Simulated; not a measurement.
# Calculations on CoSn

Part 1: Relaxation

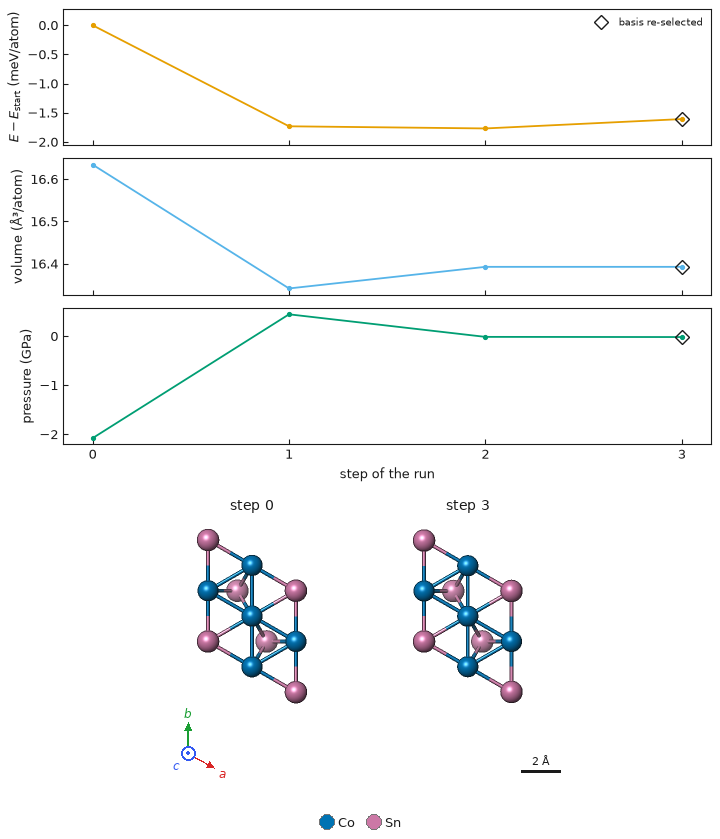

First and last geometry of a relaxation of solid CoSn (set up in P6/mmm), with the history of the run. A ball-and-stick model of the cell of the calculation, seen along the c axis.

Method: DFT PBEsol, scalar-relativistic, plane waves, PAW. Settings: plane-wave cutoff 420 eV; k-point mesh 12 × 12 × 8; occupations gaussian; smearing width 0.1 eV; no spin polarisation; cell and atoms relaxed; force threshold 0.005 eV/Å; at most 80 steps.

Q: Read the history and describe the run.

A: It converged. The atoms keep their places relative to the cell (all moves are under 0.005 Å). The volume changes by −1.5 %, with a = b 5.246 → 5.220 Å (−0.5 %), c 4.188 → 4.168 Å (−0.5 %). Some distances before and after: Co–Co 2.623 → 2.610 Å, Co–Sn 2.623 → 2.610 Å, Co–Sn 2.584 → 2.572 Å. The space group stays P6/mmm (No. 191). The energy falls by 1.6 meV per atom in 2 accepted moves (3 points after the start). All forces vanish by symmetry, so only the cell relaxes. The pressure goes from −2.08 to −0.02 GPa. The SCF was repeated once at an unchanged geometry on a basis and grid sized afresh for the cell, which shifted the energy by 0.2 meV per atom at most. Cost: 68 s on 1 thread of Intel(R) Xeon(R) 6975P-C (Granite Rapids) (shared host), peak memory 0.69 GiB.

Part 2: A change

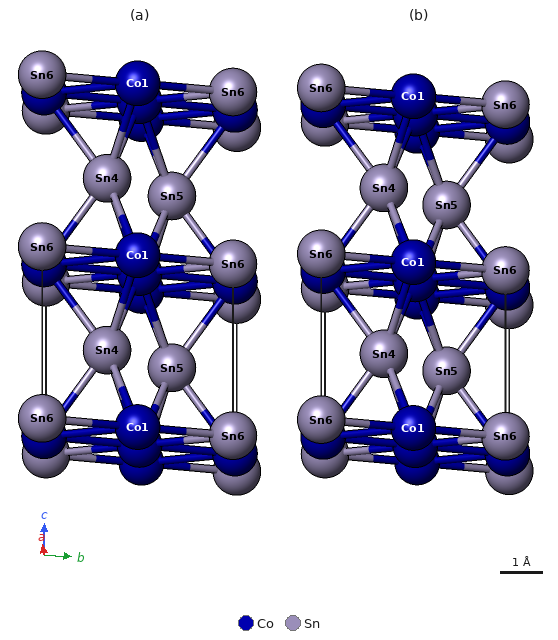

Left: solid CoSn (set up in P6/mmm). Right: the same structure after one change, at the same scale. Style: ball-and-stick. Shown: the cell of the calculation, repeated 1 × 1 × 2 with one cell outlined, from a free direction.

Level of theory: DFT PBEsol, scalar-relativistic, plane waves, PAW. Settings: plane-wave cutoff 420 eV; k-point mesh 12 × 12 × 8; occupations gaussian; smearing width 0.1 eV; no spin polarisation.

The crystal is put under a hydrostatic pressure of 20 GPa. Cell and atoms are relaxed at that pressure.

What does the change do?

Energy change: +93.0 meV per atom. The pressure goes from 0.0 to 20.0 GPa. Cell: a = b 5.220 → 5.038 Å (−3.5 %), c 4.168 → 4.023 Å (−3.5 %). Volume −10.1 %. No atom moves by more than 0.005 Å relative to the cell. Among the bonded contacts that change: Co–Sn 2.610 → 2.519 Å, Co–Co 2.610 → 2.519 Å, Co–Sn 2.572 → 2.482 Å. The space group stays P6/mmm (No. 191).

Part 3: Series

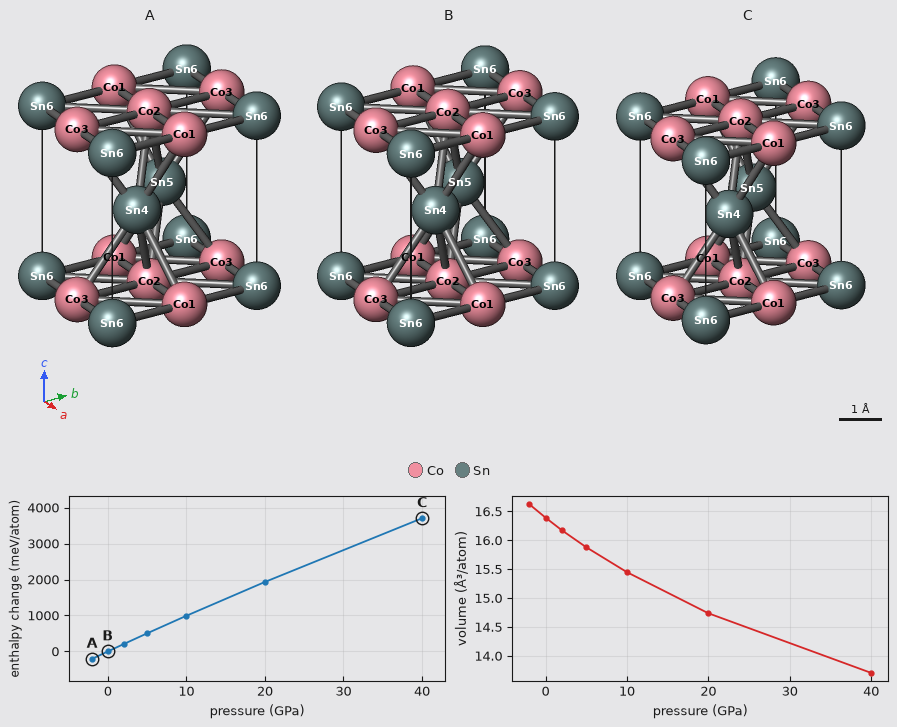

Members of a series of calculations on crystalline CoSn (set up in P6/mmm), marked on the first curve. A ball-and-stick model of the cell of the calculation, seen slightly off an axis.

Level of theory: DFT PBEsol, scalar-relativistic, plane waves, PAW. (plane-wave cutoff 420 eV; occupations gaussian; smearing width 0.1 eV; no spin polarisation) The k-mesh is chosen for each cell (12×12×8, 12×12×10).

> Describe the series.

The structure is relaxed at several pressures. A (pressure −2.0 GPa): enthalpy change −206 meV/atom, volume 16.63 Å³ per atom. B (pressure 0.0 GPa): enthalpy change 0.0 meV/atom, volume 16.39 Å³ per atom. C (pressure 40.0 GPa): enthalpy change 3705 meV/atom, volume 13.71 Å³ per atom. The rest compares A with C. The drawn cell changes as follows: a = b 5.244 → 4.918 Å (−6.2 %), c 4.188 → 3.927 Å (−6.2 %); the volume changes by −17.6 %. Some distances before and after: Co–Co 2.622 → 2.459 Å, Co–Sn 2.622 → 2.459 Å, Co–Sn 2.584 → 2.423 Å.
